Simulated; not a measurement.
## Two runs on NiSi

System: NiSi (Pmmn, 4 atoms in the cell).
Method of run 1: DFT PBEsol, scalar-relativistic, plane waves, PAW, no spin polarisation.

The structure derives from an entry of the Crystallography Open Database. Text and figures count atoms from 1; the logs count them from 0 in places.

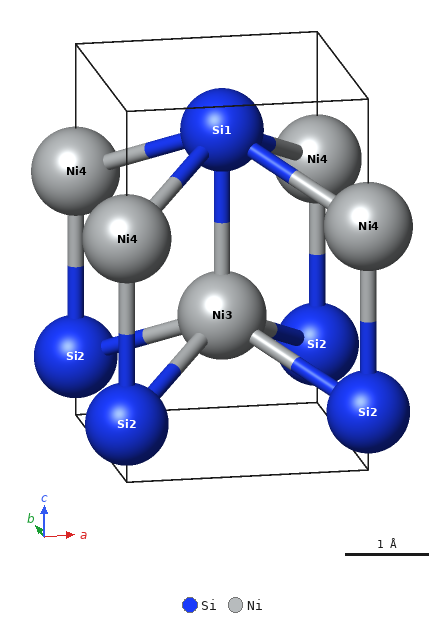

Figure 1. The input geometry (ball-and-stick view of the cell of the calculation, seen slightly off an axis; atoms are numbered from 1 in the order of the input). An atom can appear more than once, as a periodic image. Near neighbours in the periodic cell (some may lie outside the picture): Si has 6 Ni at 2.33 to 2.37 Å; Ni has 6 Si at 2.33 to 2.37 Å.

## Input, run 1
```yaml
crystal:
  lattice:
    - [2.9947885069, 0.0, 0.0]
    - [0.0, 3.2345974071, 0.0]
    - [0.0, 0.0, 4.6724690187]
  atoms:
    - { symbol: Si, position: [0.5, 0.5, 0.8426091518] }
    - { symbol: Si, position: [0.0, 0.0, 0.1573908482] }
    - { symbol: Ni, position: [0.5, 0.5, 0.3432947119] }
    - { symbol: Ni, position: [0.0, 0.0, 0.6567052881] }
basis:
  ecutwfc: 420
kpoints:
  mp_grid: { grid: [18, 16, 12] }
hamiltonian:
  xc: pbesol
scf:
  occupations: { method: gaussian, width: 0.1 }
output:
  forces: true
  stress: true
  eigenvalues: true
```

Launched with:
```bash
dft run input.yaml --threads 1 --pin off --max-ram 2560MiB --backend cpu --events-out ev --progress --plain --runs-dir out
```

Hardware: 1 thread of Arm Neoverse V1, 24 GiB of memory available, shared host.

## Output, shortened to warnings, some set-up lines, iterations and results (run 1)
```
Basis set: ecut = 420 eV, 895 PW (Γ), exchange–correlation on 48×48×64 points (8 copies of the dense FFT grid, shifted against one another)
Symmetry: 8 space group operations
k-points: 630 of 3456
Initial density: superposition of atomic densities (neutral atoms: chi_scale 0, normalization atom), corrected by the library's trained network
[...]
SCF iter   1: F=—  HF=-12855.126775 eV  |F-HF|=—  |Δ(HF+E_count)|=         —  Δρ=1.58e-2  dr2=5.82e-2  ethr=1.77e-3  ⟨swp⟩=5.2  Hψ=71331  notcnv=0
SCF iter   2: F=—  HF=-12855.116899 eV  |F-HF|=—  |Δ(HF+E_count)|=   9.88e-3  Δρ=3.68e-3  dr2=4.14e-3  ethr=1.32e-4  ⟨swp⟩=2.9  Hψ=37018  notcnv=0  defer=355
SCF iter   3: F=—  HF=-12855.116056 eV  |F-HF|=—  |Δ(HF+E_count)|=   8.42e-4  Δρ=1.29e-3  dr2=8.87e-4  ethr=9.41e-6  ⟨swp⟩=1.1  Hψ=16816  notcnv=0  defer=356
SCF iter   4: F=—  HF=-12855.115790 eV  |F-HF|=—  |Δ(HF+E_count)|=   2.66e-4  Δρ=3.63e-4  dr2=7.73e-5  ethr=2.02e-6  ⟨swp⟩=2.1  Hψ=23568  notcnv=0  defer=356
SCF iter   5: F=—  HF=-12855.115790 eV  |F-HF|=—  |Δ(HF+E_count)|=   1.49e-7  Δρ=7.71e-5  dr2=5.03e-6  ethr=1.76e-7  ⟨swp⟩=2.5  Hψ=26025  notcnv=0  defer=356
SCF iter   6: F=—  HF=-12855.115790 eV  |F-HF|=—  |Δ(HF+E_count)|=   5.22e-7  Δρ=2.07e-5  dr2=1.71e-7  ethr=1.14e-8  ⟨swp⟩=2.3  Hψ=24747  notcnv=0  defer=356
SCF iter   7: F=-12855.115790 eV  HF=-12855.115790 eV  |F-HF|=5.46e-9  |Δ(HF+E_count)|=   3.94e-9  Δρ=6.66e-6  dr2=1.75e-8  ethr=2.27e-10  ⟨swp⟩=7.0  Hψ=71079  notcnv=0
SCF 1 converged in 7 iterations: F = -12855.115790 eV  dr2 = 1.75e-8
SCF converged after 7 iterations
Free energy (F): -12855.115790 eV
Harris-Foulkes:  -12855.115790 eV  (|F-HF|=5.46e-9)
Internal energy: -12855.110157 eV  (E = F + TS)
E sigma→0 (E₀):  -12855.112973 eV
Entropy (-TS):   -0.005633 eV (-1.408 meV/atom)
Fermi energy:    16.148204 eV
--- Per-component energies (eV) ---
  E_band       = -594.969484
  E_kinetic    = 660.025329
  E_local      = -8871.240765  (includes V_loc(G=0)·N_el)
  E_nonlocal   = 1323.184341
  E_hartree    = 3834.504785
  E_xc         = -284.526792
  E_vxc        = -320.539515  (∫ρ·V_xc dr)
  E_paw        = -4189.354363  (= ΣΔE_a)
  E_vpaw       = -1055.402980  (= ΣTr[D̂ρ^β])
  E_aug_tail   = 0.001041  (compensation charges beyond the density's cutoff)
  E_ewald      = -5328.161433
  E_core_change = 0.457699  (= ΣΔE_core)
  E_smearing   = -0.005633  (= −TS)
  E_closure    = 0.000000  (closes the sum)
  Σ components = -12855.115790   (vs F -12855.115790, Δ=0.00e0)
--- Forces (eV/Å), atoms counted from 1 ---
  atom   1  Si     0.00000000     0.00000000    -0.00052738
  atom   2  Si     0.00000000     0.00000000     0.00052738
  atom   3  Ni     0.00000000     0.00000000     0.00296147
  atom   4  Ni     0.00000000     0.00000000    -0.00296147
  max |Σ_I F_I| component: 0.00e0 eV/Å
--- Stress (GPa, compression-positive) ---
       -0.209926       0.000000       0.000000
        0.000000       0.332354       0.000000
        0.000000       0.000000      -0.177753
  P = ⅓ Tr σ = -0.0184 GPa (-0.184 kbar)
```

For run 2 the input was changed thus:
```diff
-    - [2.9947885069, 0.0, 0.0]
-    - [0.0, 3.2345974071, 0.0]
-    - [0.0, 0.0, 4.6724690187]
+    - [3.0397103345, 0.0, 0.0]
+    - [0.0, 3.2831163682, 0.0]
+    - [0.0, 0.0, 4.742556054]
-    - { symbol: Si, position: [0.5, 0.5, 0.8426091518] }
-    - { symbol: Si, position: [0.0, 0.0, 0.1573908482] }
-    - { symbol: Ni, position: [0.5, 0.5, 0.3432947119] }
-    - { symbol: Ni, position: [0.0, 0.0, 0.6567052881] }
+    - { symbol: Si, position: [0.5, 0.5, 0.8409101808] }
+    - { symbol: Si, position: [0.0, 0.0, 0.1590898192] }
+    - { symbol: Ni, position: [0.5, 0.5, 0.3410683344] }
+    - { symbol: Ni, position: [0.0, 0.0, 0.6589316656] }
+  initial_density: { chi_scale: 0.0 }
```

What does this change do to the results?

With the same functional and potentials, run 2 lies 13.2 meV per atom higher. The pressure goes from −0.02 to −7.84 GPa. The volume per atom goes from 11.32 to 11.83 Å³. The SCF takes 9 iterations against 7. The plane waves at Γ go from 895 to 915. The two runs start from different initial densities, which also moves the count.

## Output, shortened to warnings, some set-up lines, iterations and results (run 2)
```
Basis set: ecut = 420 eV, 915 PW (Γ), exchange–correlation on 48×48×64 points (8 copies of the dense FFT grid, shifted against one another)
Symmetry: 8 space group operations
k-points: 630 of 3456
Initial density: superposition of atomic densities (chi_scale 0, normalization cell)
[...]
SCF iter   1: F=—  HF=-12855.795119 eV  |F-HF|=—  |Δ(HF+E_count)|=         —  Δρ=9.70e-2  dr2=4.57e0  ethr=3.10e-3  ⟨swp⟩=4.9  Hψ=64980  notcnv=0
SCF iter   2: F=—  HF=-12855.344378 eV  |F-HF|=—  |Δ(HF+E_count)|=   4.51e-1  Δρ=3.92e-2  dr2=1.11e0  ethr=3.10e-3  ⟨swp⟩=2.6  Hψ=28167  notcnv=0  defer=451
SCF iter   3: F=—  HF=-12855.095891 eV  |F-HF|=—  |Δ(HF+E_count)|=   2.48e-1  Δρ=1.90e-2  dr2=2.22e-1  ethr=2.51e-3  ⟨swp⟩=2.2  Hψ=21325  notcnv=0  defer=451
SCF iter   4: F=—  HF=-12855.063410 eV  |F-HF|=—  |Δ(HF+E_count)|=   3.25e-2  Δρ=5.68e-3  dr2=9.21e-3  ethr=5.04e-4  ⟨swp⟩=2.0  Hψ=24718  notcnv=0  defer=448
SCF iter   5: F=—  HF=-12855.062947 eV  |F-HF|=—  |Δ(HF+E_count)|=   4.63e-4  Δρ=1.79e-3  dr2=1.81e-3  ethr=2.09e-5  ⟨swp⟩=2.6  Hψ=25816  notcnv=0  defer=434
SCF iter   6: F=—  HF=-12855.062811 eV  |F-HF|=—  |Δ(HF+E_count)|=   1.37e-4  Δρ=4.66e-4  dr2=1.38e-4  ethr=4.11e-6  ⟨swp⟩=1.2  Hψ=17525  notcnv=0  defer=434
SCF iter   7: F=—  HF=-12855.062797 eV  |F-HF|=—  |Δ(HF+E_count)|=   1.36e-5  Δρ=6.76e-5  dr2=2.73e-6  ethr=3.13e-7  ⟨swp⟩=2.4  Hψ=24594  notcnv=0  defer=434
SCF iter   8: F=—  HF=-12855.062817 eV  |F-HF|=—  |Δ(HF+E_count)|=   1.95e-5  Δρ=1.64e-5  dr2=1.15e-7  ethr=6.20e-9  ⟨swp⟩=2.0  Hψ=28779  notcnv=0  defer=434
SCF iter   9: F=-12855.062817 eV  HF=-12855.062817 eV  |F-HF|=2.40e-9  |Δ(HF+E_count)|=   4.21e-8  Δρ=2.99e-6  dr2=4.67e-9  ethr=2.27e-10  ⟨swp⟩=7.6  Hψ=75832  notcnv=0
SCF 1 converged in 9 iterations: F = -12855.062817 eV  dr2 = 4.67e-9
SCF converged after 9 iterations
Free energy (F): -12855.062817 eV
Harris-Foulkes:  -12855.062817 eV  (|F-HF|=2.40e-9)
Internal energy: -12855.056836 eV  (E = F + TS)
E sigma→0 (E₀):  -12855.059826 eV
Entropy (-TS):   -0.005981 eV (-1.495 meV/atom)
Fermi energy:    15.265377 eV
--- Per-component energies (eV) ---
  E_band       = -626.513306
  E_kinetic    = 655.997049
  E_local      = -8977.887109  (includes V_loc(G=0)·N_el)
  E_nonlocal   = 1323.712567
  E_hartree    = 3873.306126
  E_xc         = -282.642830
  E_vxc        = -318.071187  (∫ρ·V_xc dr)
  E_paw        = -4190.029848  (= ΣΔE_a)
  E_vpaw       = -1056.874260  (= ΣTr[D̂ρ^β])
  E_aug_tail   = 0.001137  (compensation charges beyond the density's cutoff)
  E_ewald      = -5257.971627
  E_core_change = 0.457699  (= ΣΔE_core)
  E_smearing   = -0.005981  (= −TS)
  E_closure    = 0.000000  (closes the sum)
  Σ components = -12855.062817   (vs F -12855.062817, Δ=0.00e0)
--- Forces (eV/Å), atoms counted from 1 ---
  atom   1  Si    -0.00000000     0.00000000     0.00054116
  atom   2  Si     0.00000000     0.00000000    -0.00054116
  atom   3  Ni    -0.00000000     0.00000000     0.00135802
  atom   4  Ni     0.00000000     0.00000000    -0.00135802
  max |Σ_I F_I| component: 0.00e0 eV/Å
--- Stress (GPa, compression-positive) ---
       -7.129878       0.000000       0.000000
        0.000000      -7.217607       0.000000
        0.000000       0.000000      -9.175529
  P = ⅓ Tr σ = -7.8410 GPa (-78.410 kbar)
```

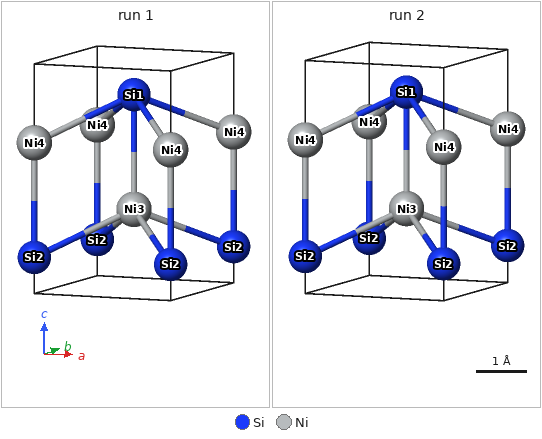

Figure 2. The two input geometries at one scale (ball-and-stick view of the cell of the calculation, seen slightly off an axis). The largest moves relative to the cell, 0.011 Å, are those of Ni3 and Ni4. By element the largest moves are Ni 0.011 Å, Si 0.008 Å. (The mean shift of all atoms is removed.) The volume changes by +4.6 %, with a 2.995 → 3.040 Å (+1.5 %), b 3.235 → 3.283 Å (+1.5 %), c 4.672 → 4.743 Å (+1.5 %). Among the contacts that change: Si1–Ni3 2.333 → 2.371 Å, Si1–Ni4 2.369 → 2.398 Å.

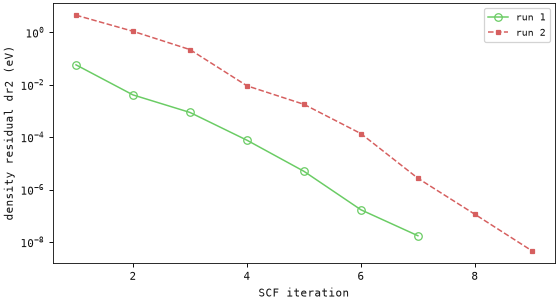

Figure 3. Convergence of the two runs: density residual dr2 against the SCF iteration. Run 1 takes 7 iterations in all, and run 2 takes 9.

## The two runs side by side

```tsv
quantity	run 1	run 2
outcome	converged	converged
free energy per atom (eV)	−3213.7789	−3213.7657
energy per atom, smearing taken to zero (eV)	−3213.7782	−3213.7650
gap on the mesh (eV)	0.00	0.00
pressure (GPa)	−0.02	−7.84
volume per atom (Å³)	11.32	11.83
largest force (eV/Å)	0.003	0.001
SCF iterations	7	9
irreducible k-points	630	630
plane waves at Γ	895	915
wall time (shared host)	40 s	49 s
```

For both runs: The run has no spin polarisation, so a magnetic state may lie lower. For run 2: The cell is under a tension of 7.8 GPa at this level, so it is not at its equilibrium volume.
